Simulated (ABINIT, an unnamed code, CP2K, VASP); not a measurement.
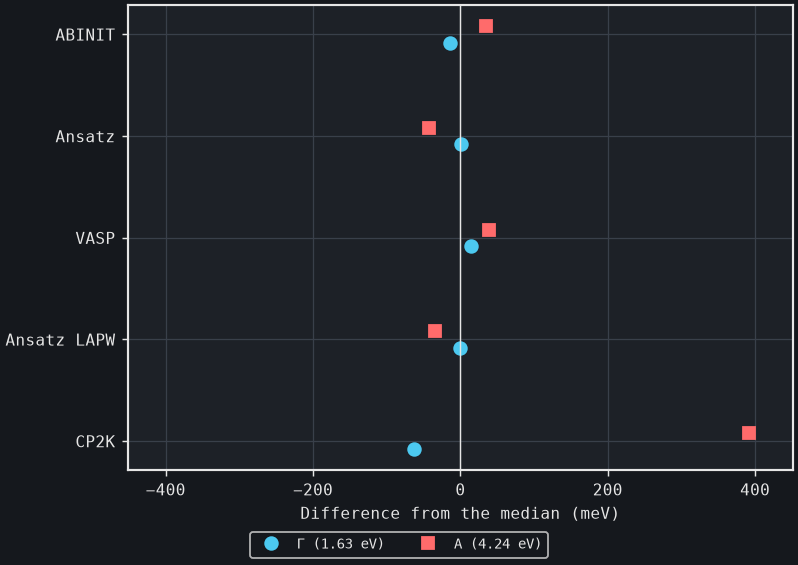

Lowest conduction level at each named k point, counted from the valence-band top at A, for La$_{2}$O$_{3}$, space group P321, 5 atoms in the cell; a = 6.370 Å, c = 3.290 Å (hexagonal axes). Five runs by four programs used PBE (no spin polarisation, no spin-orbit coupling) on the same cell and 5×5×8 k mesh. The plot shows each result less the median of the plane-wave and all-electron runs, which the legend gives.

Q: How well do the programs agree?

A: The plane-wave and all-electron programs (unnamed code, VASP, ABINIT and unnamed-code LAPW) agree within 81 meV at these points. CP2K departs by up to +392 meV (at A).

| program | kind | valence electrons | Γ (eV) | A (eV) |
| --- | --- | --- | --- | --- |
| CP2K | local basis | 40 | 1.565 | 4.633 |
| unnamed-code LAPW | all-electron | – | 1.627 | 4.206 |
| VASP | plane waves | 40 | 1.643 | 4.279 |
| unnamed code | plane waves | 40 | 1.629 | 4.198 |
| ABINIT | plane waves | 40 | 1.614 | 4.275 |

Settings. GTH_POTENTIALS La GTH-PBE-q11; POTENTIAL_UZH O GTH-PBE-q6; TZVP-MOLOPT-SR-GTH, TZVP-MOLOPT-PBE-GTH basis, Fermi-Dirac smearing of 0.05 eV (CP2K). all-electron LAPW, Fermi-Dirac smearing of 0.05 eV (unnamed code). VASP PAW PBE potentials, release 64 (La, O), 520 eV cutoff, Fermi-Dirac smearing of 0.05 eV (VASP). Unnamed-code PAW, 420 eV cutoff, Fermi-Dirac smearing of 0.05 eV (unnamed code). JTH PAW PBE v2.0, 626 eV cutoff, Fermi-Dirac smearing of 0.05 eV (ABINIT 10.8.3 (patched build)).

Spin-orbit coupling is left out, which matters for La. Semilocal functionals put the empty 4f levels of La too low. LDA, GGA and most meta-GGA functionals understate gaps. The usual form of La2O3 is the A type (P-3m1). CP2K: the basis of atomic orbitals isn't converged, which shifts gaps and empty levels.

Wall times with 5 atoms in the input: PBE single point in the unnamed code (2 runs), 13 to 34 s each on 2 to 4 threads. The hosts were shared, so the times are rough. The unnamed code was a development build.
